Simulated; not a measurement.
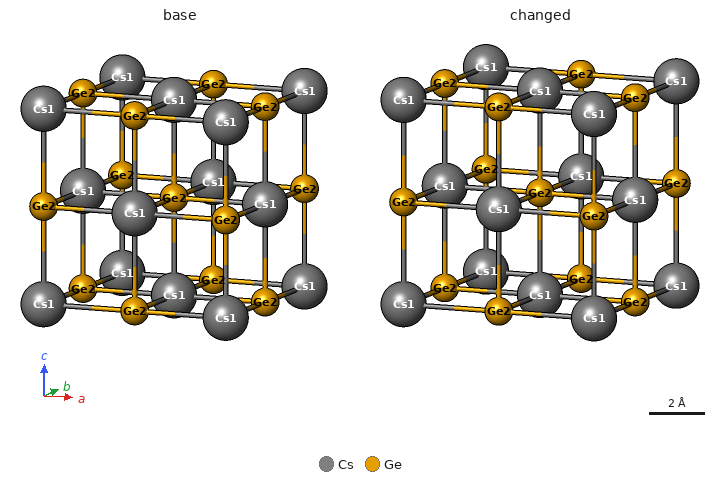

Left: a symmetric starting cell of CsGe (made from another compound by putting Cs in place of K). Right: the same structure after one change, at the same scale. The picture is a ball-and-stick view of the conventional cell (4 times the calculation's cell), seen slightly off an axis. Lengths and directions refer to the drawn axes.

Method: DFT PBE, scalar-relativistic, plane waves, PAW. Settings: plane-wave cutoff 420 eV; k-point mesh 10 × 10 × 10; occupations gaussian; smearing width 0.1 eV; no spin polarisation.

> Which change leads from the left to the right?

All lengths are scaled by +4.5 % (volume +14.3 %), the atoms keeping their fractional coordinates. No relaxation follows. The starting cell wasn't computed here and needn't be at equilibrium, so the pressure needn't be due to the change alone.

> How do the computed properties respond?

The pressure is −0.3 GPa (not all of it need come from the change, since the unchanged cell can be under pressure at this level too). All forces vanish by symmetry. Near-neighbour distances before and after: Cs–Ge 3.670 → 3.837 Å. The space group stays Fm-3m (No. 225).

The PBE single point behind this (2 atoms in its input) took 10 s of wall time on one thread (processor not recorded). Command: `dft run input.yaml --threads 1 --pin off --max-ram 1331MiB --backend cpu --events-out ev --progress --plain --runs-dir out`. The program was a development build.
